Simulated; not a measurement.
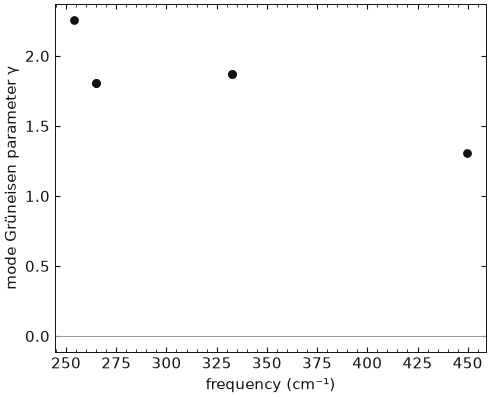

How it was computed, with an electronic-structure code: mode Grüneisen parameters, minus d ln(frequency) over d ln(volume), from cells at 0.98 and 1.02 times the rest volume with shape and atoms relaxed, modes matched by rank; plane waves with PAW datasets, Γ-centred k mesh. Level: LDA, no spin polarisation.

- wave cutoff: 420 eV
- k mesh: 18×18×18
- occupations: Fermi–Dirac
- smearing width: 0.15 eV
- phonon method: linear response
- q mesh: 1×1×1

Structure:
```yaml
crystal:
  lattice:
    - [-1.55099, 1.55099, 4.17097]
    - [1.55099, -1.55099, 4.17097]
    - [1.55099, 1.55099, -4.17097]
  atoms:
    - { symbol: Al, position: [0.65892, 0.65892, 0.00000] }
    - { symbol: Al, position: [0.34108, 0.34108, 0.00000] }
    - { symbol: Ru, position: [0.00000, 0.00000, 0.00000] }
```

Mode Grüneisen parameters against frequency for Al₂Ru, space group I4/mmm (No. 139).

They run from 1.31 to 2.26; none is negative, so every mode shown stiffens under compression.

Keep in mind: metal sensitive to the k mesh.

Cost: 6 timed runs behind this needed 21 s to 2.8 min of wall time each (median 88 s), on one thread of AMD EPYC 7571 or AMD EPYC 9R45 (Zen 5). The hosts were shared with other jobs. The program was a development build.
